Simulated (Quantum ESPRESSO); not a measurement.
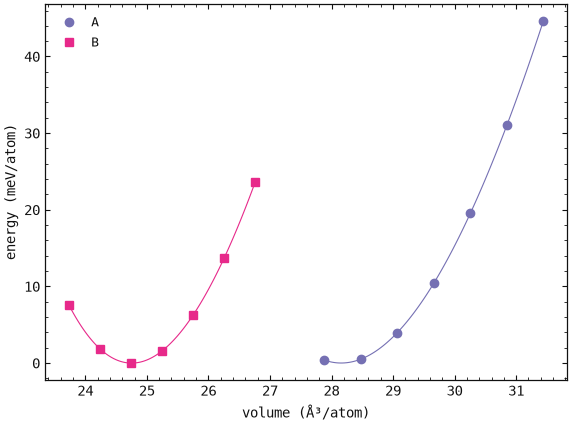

The figure compares two calculations of the energy against volume, each curve from its own zero. The first is for EuSe, space group Fm-3m (No. 225).

The cell holds 2 atoms.

Calculation (Quantum ESPRESSO 7.5): plane-wave DFT, collinear spins; energies at scaled volumes of the given cell, shape and fractions fixed, counted from the fit's minimum, third-order Birch-Murnaghan fit. Level: PBE, collinear spin.

| setting | value |
| --- | --- |
| k mesh | 8×8×8 |
| occupations | Fermi–Dirac |
| smearing width | 0.05 eV |
| potentials | SSSP 1.3 efficiency PBE |
| wave cutoff | 748.3 eV |
| density cutoff | 5987 eV |

In the second, Eu is replaced by Yb on all its sites, which gives YbSe in the same structure.

Question: Which of A and B is the second calculation, and what did the change do?

Answer: B. The equilibrium volume falls from 28.16 to 24.75 Å³/atom (−12 %) and the bulk modulus rises from 45.6 to 53.6 GPa (+18 %).

V0 and the bulk modulus come from third-order Birch–Murnaghan fits.

Cost: of two timed runs behind this (PBE equation of state; inputs of 2 atoms), the shorter took 14 min of wall time and the longer 22 min, on 2 MPI ranks of Arm Neoverse N1 or Arm Neoverse V1. Launch command: `OMP_NUM_THREADS=1 mpirun -n 2 pw.x -nk 2 -in pw.in > pw.out`. The hosts were shared, so the times are rough.
